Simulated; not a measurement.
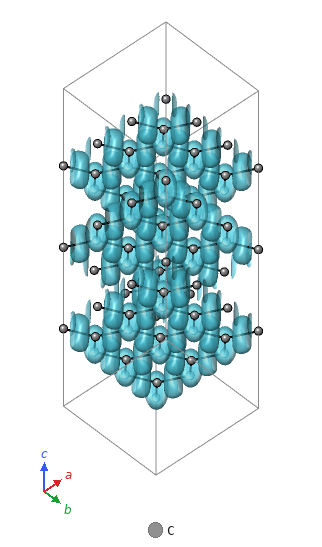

The picture shows: C (slab). Isosurface of the ELF at 0.75 (cyan), seen at an oblique angle. Only the valence region is drawn (cores and ρ < 0.01 e/Å³ removed). Sticks mark near contacts.

Method: DFT PBE+D3(BJ), scalar-relativistic, plane waves, PAW.

**Describe the localisation domains.**

The ELF exceeds this value in nine regions between bonded C–C atoms (shared pairs), counted in one cell of 6 atoms. Counts are for one cell; the picture repeats the cell along the surface.

Values along some short contacts:
C–C (1.42 Å): the ELF peaks at about 0.95 between the atoms: localised, covalent bonding.

Run time: a run of the PBE+D3(BJ) relaxation behind this took 7.1 s of wall time on one thread of AMD EPYC 7R43 (Zen 3). Shared host; development build.
